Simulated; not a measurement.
**Run report: CsBr, single-point calculation**

CsBr (Pm-3m, 2 atoms in the cell), set up with DFT, r2SCAN, plane waves, PAW, Ueff = 30 eV on Br f.

The structure derives from an entry of the Crystallography Open Database.

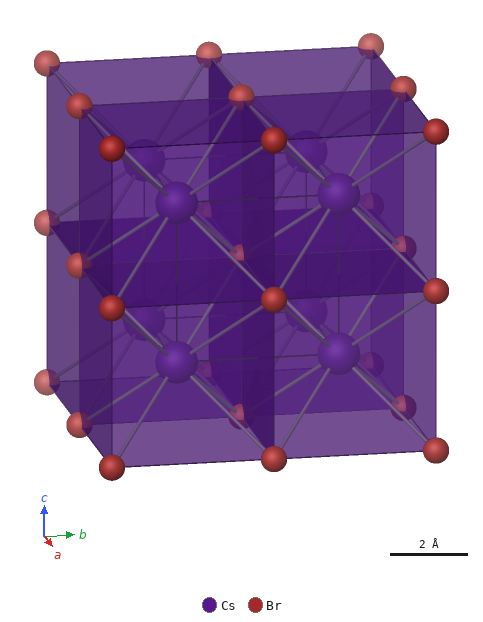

Figure 1. The input geometry (polyhedral view of the cell of the calculation, seen slightly off an axis; polyhedra are completed across the faces of the cell).

Input
```yaml
crystal:
  lattice:
    - [4.32259209186, 0.0, 0.0]
    - [0.0, 4.32259209186, 0.0]
    - [0.0, 0.0, 4.32259209186]
  atoms:
    - { symbol: Cs, position: [0.0, 0.0, 0.0] }
    - { symbol: Br, position: [0.5, 0.5, 0.5] }
kpoints:
  mp_grid: { grid: [6, 6, 6] }
scf:
  occupations: { method: fixed }
  max_iter: 80
hamiltonian:
  xc: r2scan
  pseudopotentials: { kind: paw }
  hubbard: { sites: [{ species: Br, l: f, u_eff: 30.0 }] }
output:
  forces: true
  stress: true
  eigenvalues: true
  eigenstates:
    nscf_kmesh: { grid: [10, 10, 10] }
    de_dk: true
    e_range: [-9, 15.19308326231]
  optics:
    e_range: [0, 30]
    de: 0.2
    sigma: 0.2
    bands: { spectra_wanted_up_to: 30 }
    nscf_kmesh: { grid: [10, 10, 10] }
checkpoint:
  write: ck
  write_wavefunctions: false
```

Machine: 1 thread of Intel Xeon (Granite Rapids), 64 GiB of memory available, shared host.

Run as:
```bash
dft run input.yaml --threads 1 --pin off --max-ram 3072MiB --backend cpu --events-out ev --progress --plain --runs-dir out
```

What the program printed
```
Error: inconsistent input (hamiltonian.hubbard.sites[].l, hamiltonian.hubbard.sites[].shell): the file of Br doesn't list 4f, and it can't be added: PBE doesn't bind the shell 4f of the free atom, whose level lies at +1.13 eV. Type an atom or ion with it (hamiltonian.pseudopotentials.projection_atoms), take another file or name another shell
```

What the run reported

- outcome: refused by the program
- space group (tolerance 0.01 Å): Pm-3m (221)

Diagnosis

This input holds a deliberate fault: a U on a shell that isn't there (`hamiltonian.hubbard`). The program refused the input: “inconsistent input (hamiltonian.hubbard.sites[].l, hamiltonian.hubbard.sites[].shell): the file of Br doesn't list 4f, and it can't be added: PBE doesn't bind the shell 4f of the free atom, whose level lies at +1.13 eV …”

The run behind this (2 atoms in its input) lasted 0.19 s of wall time on one thread of Intel Xeon 6975P-C (Granite Rapids). The machine was shared with other jobs. The program was a development build.
